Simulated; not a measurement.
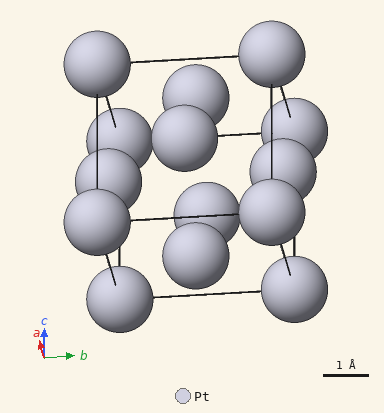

A spheres-only rendering, viewed from a general direction. The wireframe shows the conventional unit cell.

Q: How many atoms make up the cell?

A: 4 (platinum), counting shared atoms by their share.

Q: State the lattice type.

A: Face-centred cubic.

Q: What space-group symmetry does the structure have?

A: Fm-3m (No. 225), with Pt on 4a.

Q: Name the structure type.

A: Face-centred cubic (Cu type).

Provenance: a measured structure from the Crystallography Open Database. Earlier steps of the study may have refined or changed the cell and positions. A calculation with the program used it as input.

A run of the PBE single point behind this (8 atoms in its input) took 27 s of wall time on 2 threads of Intel Xeon at 2.7 GHz, with a peak memory of 0.98 GiB. The host was shared, and the program was a development build.
